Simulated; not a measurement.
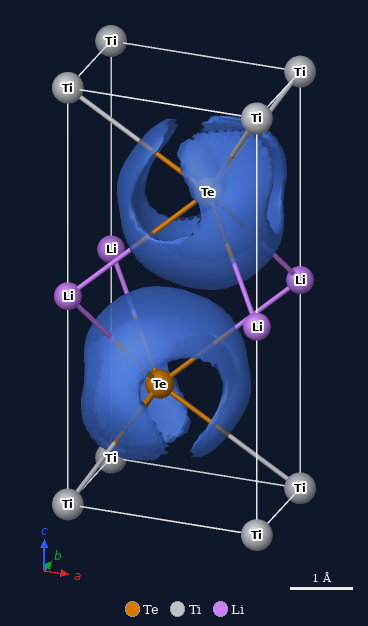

The picture shows: LiTiTe2. Isosurface of the ELF at 0.65 (blue), seen slightly off an axis. Core shells and regions of very low density are left out. Sticks mark near contacts.

Space group P-3m1; a structure from a database of computed crystals, not necessarily the ambient phase; computed pressure about −3 GPa in this cell.

Level of theory: Kohn-Sham DFT of a periodic cell, PBEsol, built-in PAW.

Core electrons are frozen (PAW), and the valence fields are smoothed inside the atomic spheres.

Q: Identify the bonds, lone pairs and shells in this picture.

A: At this value the surface marks out two regions wrapped around Te (the valence shell of each), counted in one cell of 4 atoms. Regions shared between cells count once. Profiles from the grid: Ti–Te (2.83 Å): the ELF peaks at about 0.70 in the valence shell of Te, 1.3 Å from its nucleus, and is about 0.60 at the midpoint. Li–Te (2.93 Å): the ELF peaks at about 0.75 in the valence shell of Te, 1.4 Å from its nucleus, and is about 0.75 at the midpoint.

Time and hardware: the PBEsol single point behind this (4 atoms in its input) took 3.6 s (wall time) on 2 threads of Arm Neoverse V1, with a peak memory of 0.42 GiB. The host was shared, so the time is rough. The program was a development build.
